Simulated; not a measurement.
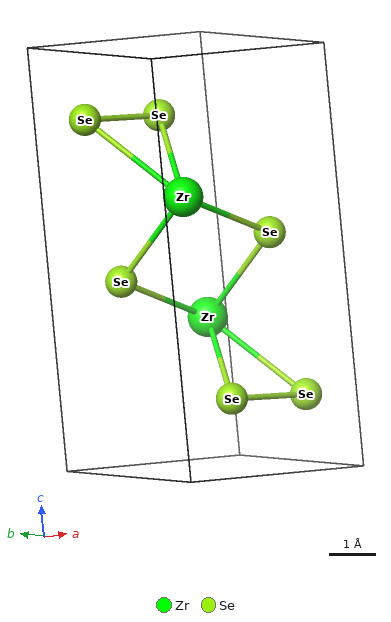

Fig. 1: The input geometry (ball-and-stick view of the cell of the calculation, seen at an oblique angle).

ZrSe₃: Wannier-function calculation (part 1 of 2)

ZrSe₃ (8 atoms in the cell), computed with maximally localised Wannier functions of PBE bands, plane waves, PAW, no spin polarisation.

The structure derives from an entry of the Crystallography Open Database. The geometry comes from this level: r2scan-rvv10. It belongs to a series of runs on one base structure; here: all s p, disentangled.

Log
```
Zr: the file doesn't list 5p, so it is added from the neutral free atom; the dataset's partial waves leave at most 2.5e-4 of an orbital's norm unspanned inside its sphere
scf.n_extra_bands = 32 over 60 filled bands (N_el = 120.0): the run solves 92 bands
Engine: dft, aarch64-unknown-linux-gnu
Pseudopotentials: kind: paw
Pseudopotential: Zr, paw, valence charge 12, recommended cutoff 420 eV (normal), Zr.paw
Pseudopotential: Se, paw, valence charge 16, recommended cutoff 420 eV (normal), Se.paw
Functional definition: PBE
  parameter kappa = 0.804
  parameter beta = 0.06672455060314922
  exchange = pbe_x(kappa = kappa, mu = beta*pi^2/3)
  correlation = pbe_c(beta = beta)
Crystal: 8 atoms, lattice volume = 192.978 Å³
Basis set: ecut = 420 eV, 3759 PW (Γ)
Bands: 92, of which v1, the nominal top of the filled ones, is band 60 counted from 1 (59 counted from 0)
Symmetry: 4 space group operations
Space group: P21/m (ITA 11), of the structure as read, at distance tolerance 5.8e-5 Å
k-points: 24 of 48
Non-local potential: Zr, projectors of the file, l = 0: 3, l = 1: 2, l = 2: 2, l = 3: 2
Non-local potential: Se, projectors of the file, l = 0: 2, l = 1: 2, l = 2: 3, l = 3: 1
PAW form: soft (Blöchl's): semilocal exchange-correlation on the pseudo side does not see the compensation charge
PAW one-centre angular grid: Zr, 590 points (default); XC on 64 Gauss nodes
PAW one-centre angular grid: Se, 590 points (default); XC on 64 Gauss nodes
Initial density: superposition of atomic densities (neutral atoms: chi_scale 0, normalization atom), corrected by the library's trained network
Initial wavefunctions: pseudopotential atomic-orbital guess
Functional: x = pbe(κ = 0.804, μ = 0.2195149727645171), c = pbe(β = 0.06672455060314922)
SCF iter   1: F=—  HF=-41190.613718 eV  |F-HF|=—  |Δ(HF+E_count)|=         —  Δρ=3.76e-3  dr2=5.50e-2  ethr=1.77e-3  ⟨swp⟩=4.4  Hψ=7127  notcnv=0  defer=649
preconditioner: auto → Resta (q_TF=auto, 2.521 Å⁻¹)  ε∞=3.0  [insulator: Δε(μ)=0.501 eV  Ē_g=12.553 eV  n_scr=56 (ndim 8)  ℏωp=17.7 eV  f_vac=0.062  ε∞_Penn≈3.0]
SCF iter   2: F=—  HF=-41190.612609 eV  |F-HF|=—  |Δ(HF+E_count)|=   1.11e-3  Δρ=2.07e-3  dr2=8.30e-3  ethr=4.59e-5  ⟨swp⟩=2.0  Hψ=2592  notcnv=0  defer=720
SCF iter   3: F=—  HF=-41190.613755 eV  |F-HF|=—  |Δ(HF+E_count)|=   1.15e-3  Δρ=1.20e-3  dr2=1.58e-3  ethr=6.92e-6  ⟨swp⟩=2.0  Hψ=2034  notcnv=0  defer=720
SCF iter   4: F=—  HF=-41190.615002 eV  |F-HF|=—  |Δ(HF+E_count)|=   1.25e-3  Δρ=4.94e-4  dr2=3.53e-4  ethr=1.31e-6  ⟨swp⟩=2.0  Hψ=2053  notcnv=0  defer=720
SCF iter   5: F=—  HF=-41190.615221 eV  |F-HF|=—  |Δ(HF+E_count)|=   2.19e-4  Δρ=1.13e-4  dr2=1.52e-5  ethr=2.94e-7  ⟨swp⟩=2.0  Hψ=2158  notcnv=0  defer=603
SCF iter   6: F=—  HF=-41190.615241 eV  |F-HF|=—  |Δ(HF+E_count)|=   1.98e-5  Δρ=2.37e-5  dr2=1.07e-6  ethr=1.27e-8  ⟨swp⟩=2.0  Hψ=2296  notcnv=0  defer=595
SCF iter   7: F=—  HF=-41190.615242 eV  |F-HF|=—  |Δ(HF+E_count)|=   1.52e-6  Δρ=6.85e-6  dr2=1.02e-7  ethr=8.94e-10  ⟨swp⟩=2.0  Hψ=2718  notcnv=0  defer=595
SCF iter   8: F=-41190.615242 eV  HF=-41190.615242 eV  |F-HF|=1.30e-8  |Δ(HF+E_count)|=   1.57e-7  Δρ=2.10e-6  dr2=1.11e-8  ethr=8.33e-11  ⟨swp⟩=11.2  Hψ=11026  notcnv=0
SCF 1 converged in 8 iterations: F = -41190.615242 eV  dr2 = 1.11e-8
  greatest PAW one-centre occupation: 1.000 electrons in one spin orbital (limit 2), on the Se atom at site 5 (counted from 0), in its partial waves of l = 2
NSCF: frozen V_eff on 101 k-points
NSCF: frozen V_eff on 20 k-points
the Wannier pass solved 20 of the 32 points of its mesh, and has the states at the others by symmetry: states obtained by the crystal's operations at points that were solved too leave a residual of 3.56e-13 eV (read by the count's bands and the next), within 1.67e-5 eV
NSCF: frozen V_eff on 20 k-points
the Wannier pass solved 20 of the 32 points of its mesh, and has the states at the others by symmetry: states obtained by the crystal's operations at points that were solved too leave a residual of 5.15e-13 eV (read by the count's bands and the next), within 1.67e-5 eV
SCF converged after 8 iterations
Free energy (F): -41190.615242 eV
Harris-Foulkes:  -41190.615242 eV  (|F-HF|=1.30e-8)
Internal energy: -41190.615242 eV  (E = F + TS)
E sigma→0 (E₀):  -41190.615242 eV
Fermi energy:    9.362988 eV
--- Per-component energies (eV) ---
  E_band       = -2480.173393
  E_kinetic    = 1378.952532
  E_local      = -16490.979031  (includes V_loc(G=0)·N_el)
  E_nonlocal   = -3416.093201
  E_hartree    = 7934.485853
  E_xc         = -951.659685
  E_vxc        = -974.997207  (∫ρ·V_xc dr)
  E_paw        = -17374.981862  (= ΣΔE_a)
  E_vpaw       = 1153.974383  (= ΣTr[D̂ρ^β])
  E_aug_tail   = -0.003550  (compensation charges beyond the density's cutoff)
  E_ewald      = -12270.336299
  E_smearing   = -0.000000  (= −TS)
  E_closure    = -0.000000  (closes the sum)
  Σ components = -41190.615242   (vs F -41190.615242, Δ=0.00e0)
--- Band table (eV; the first three rows and the last of 24) ---
  k-point 0: bands = ["-39.7530", "-39.7523", "-38.4708", "-38.4708", "-38.3798", "-38.3798", "-38.3737", "-38.3737", "-38.3689", "-38.3688", "-38.3396", "-38.3395", "-38.3323", "-38.3323", "-38.1744", "-38.1743", "-38.1714", "-38.1714", "-38.1529", "-38.1528", "-38.1501", "-38.1501", "-37.4863", "-37.4851", "-37.4832", "-37.4831", "-37.4719", "-37.4712", "-37.4708", "-37.4692", "-37.4641", "-37.4637", "-17.8694", "-17.8441", "-17.7665", "-17.7607", "-17.7063", "-17.6903", "-5.4743", "-5.1633", "-3.4484", "-2.4551", "-1.6952", "-1.6787", "3.5190", "3.8757", "4.8169", "4.9840", "5.1198", "6.2567", "6.4140", "6.9364", "7.4498", "8.2658", "8.5390", "8.6769", "8.6888", "8.7953", "9.2645", "9.3630", "10.0947", "10.4611", "12.0025", "12.1966", "12.3981", "12.4712", "12.8432", "12.8619", "12.8853", "13.5324", "13.8422", "14.0788", "14.1855", "14.7831", "15.3858", "15.9687", "16.8381", "17.0331", "17.7683", "18.4087", "18.7609", "19.2496", "19.3205", "19.3564", "19.6838", "19.8057", "20.0673", "20.1713", "20.2404", "20.7422", "20.7788", "21.4015"]
  k-point 1: bands = ["-39.7530", "-39.7523", "-38.4708", "-38.4708", "-38.3798", "-38.3798", "-38.3737", "-38.3737", "-38.3689", "-38.3688", "-38.3396", "-38.3395", "-38.3323", "-38.3323", "-38.1744", "-38.1743", "-38.1714", "-38.1714", "-38.1529", "-38.1528", "-38.1501", "-38.1501", "-37.4863", "-37.4851", "-37.4832", "-37.4831", "-37.4719", "-37.4712", "-37.4708", "-37.4692", "-37.4641", "-37.4637", "-17.8693", "-17.8442", "-17.7665", "-17.7607", "-17.7063", "-17.6903", "-5.3826", "-5.2766", "-3.4175", "-2.4548", "-1.6963", "-1.6777", "3.6236", "3.8075", "4.1522", "4.9989", "6.1008", "6.2407", "6.4087", "7.0672", "7.5207", "7.8751", "8.3229", "8.6064", "8.6964", "8.7862", "9.2369", "9.2724", "9.9541", "10.6127", "12.0148", "12.1662", "12.4129", "12.4818", "12.7338", "12.8424", "12.8675", "13.8853", "14.0024", "14.2384", "14.3919", "14.5919", "15.2946", "16.2594", "16.9041", "17.0343", "17.8751", "18.3105", "18.3988", "18.8104", "19.0887", "19.2408", "19.4278", "19.5625", "19.6160", "20.2565", "20.2936", "20.7334", "21.2852", "21.4054"]
  k-point 2: bands = ["-39.7516", "-39.7510", "-38.4709", "-38.4708", "-38.3798", "-38.3797", "-38.3736", "-38.3736", "-38.3690", "-38.3689", "-38.3396", "-38.3396", "-38.3323", "-38.3323", "-38.1742", "-38.1741", "-38.1712", "-38.1712", "-38.1528", "-38.1527", "-38.1500", "-38.1500", "-37.4863", "-37.4852", "-37.4832", "-37.4831", "-37.4718", "-37.4711", "-37.4706", "-37.4693", "-37.4639", "-37.4636", "-17.8590", "-17.8399", "-17.8021", "-17.8001", "-17.7010", "-17.6871", "-5.3594", "-5.1043", "-3.3703", "-2.4451", "-1.6408", "-1.6264", "3.6645", "3.8402", "4.9296", "5.0833", "5.1947", "5.9576", "6.2888", "6.7998", "6.8677", "8.0101", "8.2510", "8.2951", "8.3540", "8.5030", "8.5118", "8.8431", "10.7255", "11.0465", "12.1291", "12.2654", "12.3057", "12.4442", "12.6091", "12.7190", "13.1917", "13.4778", "14.2411", "14.2808", "15.2845", "15.6830", "16.1478", "16.8798", "17.0116", "17.2704", "17.2964", "17.4742", "17.7557", "18.2892", "18.4645", "19.4313", "19.6957", "19.7716", "20.1536", "20.5764", "20.9116", "21.1589", "21.4957", "21.8001"]
  k-point 23: bands = ["-39.7470", "-39.7470", "-38.4671", "-38.4671", "-38.3827", "-38.3827", "-38.3726", "-38.3726", "-38.3689", "-38.3689", "-38.3404", "-38.3404", "-38.3334", "-38.3334", "-38.1735", "-38.1735", "-38.1708", "-38.1708", "-38.1524", "-38.1524", "-38.1496", "-38.1496", "-37.4862", "-37.4862", "-37.4830", "-37.4830", "-37.4710", "-37.4710", "-37.4700", "-37.4700", "-37.4633", "-37.4633", "-17.9171", "-17.9171", "-17.8215", "-17.8215", "-17.6849", "-17.6849", "-4.7290", "-4.7290", "-2.6411", "-2.6411", "-2.2765", "-2.2765", "4.3451", "4.3451", "5.6074", "5.6074", "5.8701", "5.8701", "6.3743", "6.3743", "6.6215", "6.6215", "7.3299", "7.3299", "7.7356", "7.7356", "7.9934", "7.9934", "10.0527", "10.0527", "11.9184", "11.9184", "12.1883", "12.1883", "12.7334", "12.7334", "13.4355", "13.4355", "14.0915", "14.0915", "15.5365", "15.5365", "16.4700", "16.4700", "17.6333", "17.6333", "18.4483", "18.4483", "18.8340", "18.8340", "19.3585", "19.3585", "20.0441", "20.0441", "20.6598", "20.6598", "21.4019", "21.4019", "22.4676", "22.4676"]
Wannier search: line search 1 of at most 3000: gauge-dependent spread (as the search counts it) 86.2347107 Å², largest recent change 3.8e1 Å² and fall left 1.9e1 Å² against conv_tol 1.0e-8 Å², 0 stops escaped
WARN: [file] 10 periodic images of 8 elements of H(R) lie 4.88e-4 to 1.95e-3 Å beyond their element's nearest image, near the 9.77e-4 Å window within which an element is shared among its images; whether they share it moves the interpolated H(k) by 1.2e-3 eV (Frobenius norm, root mean square over the Brillouin zone); at the model's own mesh points H(k) does not change
```

File v_z.tsv
```
# z_ang	v_es[eV]	v_tot[eV]
# format = dft-planar-average/11
# xc	pbe
# density_cutoff_ev	1680
# datasets	Zr=:simpson_from_first_knot:soft	Se=:simpson_from_first_knot:soft
# lattice	5.456740327	0.000000000	-0.004820212
# lattice	0.000000000	3.763750044	0.000000000
# lattice	-1.248060778	0.000000000	9.397326425
# sites	8
# site	40	0.739141147	0.940937511	6.166071097
# site	40	3.469538401	2.822812533	3.226435117
# site	34	3.471594792	0.940937511	5.209504254
# site	34	0.737084757	2.822812533	4.183001960
# site	34	2.274058461	0.940937511	1.627589047
# site	34	1.934621088	2.822812533	7.764917166
# site	34	4.619682309	0.940937511	1.572219003
# site	34	-0.411002760	2.822812533	7.820287211
0.000000	1.383911e1	8.473082e0
0.148123	1.375384e1	8.272172e0
0.296245	1.348339e1	7.621472e0
0.444368	1.297554e1	6.552410e0
0.592490	1.208654e1	4.972849e0
0.740613	1.056502e1	2.672340e0
0.888735	8.719098e0	3.245787e-2
1.036858	7.236028e0	-2.197122e0
1.184980	6.307794e0	-3.841973e0
1.333103	5.744064e0	-5.034345e0
1.481225	5.375991e0	-5.846823e0
1.629348	5.131525e0	-6.289156e0
1.777470	4.972816e0	-6.385792e0
1.925593	4.898713e0	-6.179024e0
2.073715	4.944552e0	-5.748540e0
2.221838	5.235734e0	-5.118767e0
2.369960	5.843649e0	-4.287481e0
2.518083	6.360801e0	-3.645236e0
2.666205	6.129402e0	-3.832038e0
2.814328	5.212106e0	-4.781844e0
2.962451	4.134903e0	-5.933043e0
3.110573	3.204937e0	-6.970328e0
3.258696	2.508524e0	-7.811844e0
3.406818	2.077078e0	-8.421082e0
3.554941	2.180272e0	-8.459939e0
3.703063	2.957890e0	-7.772776e0
3.851186	4.173826e0	-6.609536e0
3.999308	5.413674e0	-5.402932e0
4.147431	6.316064e0	-4.515864e0
4.295553	6.664944e0	-4.191306e0
4.443676	6.480166e0	-4.403663e0
4.591798	6.131589e0	-4.762367e0
4.739921	5.982835e0	-4.903328e0
4.888043	6.131589e0	-4.762367e0
5.036166	6.480166e0	-4.403663e0
5.184288	6.664944e0	-4.191306e0
5.332411	6.316064e0	-4.515864e0
5.480534	5.413674e0	-5.402932e0
5.628656	4.173826e0	-6.609536e0
5.776779	2.957890e0	-7.772776e0
5.924901	2.180272e0	-8.459939e0
6.073024	2.077078e0	-8.421082e0
6.221146	2.508524e0	-7.811844e0
6.369269	3.204937e0	-6.970328e0
6.517391	4.134903e0	-5.933043e0
6.665514	5.212106e0	-4.781844e0
6.813636	6.129402e0	-3.832038e0
6.961759	6.360801e0	-3.645236e0
7.109881	5.843649e0	-4.287481e0
7.258004	5.235734e0	-5.118767e0
7.406126	4.944552e0	-5.748540e0
7.554249	4.898713e0	-6.179024e0
7.702371	4.972816e0	-6.385792e0
7.850494	5.131525e0	-6.289156e0
7.998616	5.375991e0	-5.846823e0
8.146739	5.744064e0	-5.034345e0
8.294862	6.307794e0	-3.841973e0
8.442984	7.236028e0	-2.197122e0
8.591107	8.719098e0	3.245787e-2
8.739229	1.056502e1	2.672340e0
8.887352	1.208654e1	4.972849e0
9.035474	1.297554e1	6.552410e0
9.183597	1.348339e1	7.621472e0
9.331719	1.375384e1	8.272172e0
```

The run behind this (8 atoms in its input) took 57 s of wall time on 4 threads of Arm Neoverse V2, with a peak memory of 1.3 GiB. Command: `dft run input.yaml --threads 4 --pin off --max-ram 5529MiB --backend cpu --events-out ev --progress --plain --runs-dir out`. The host was shared, so the time is rough. The program was a development build.
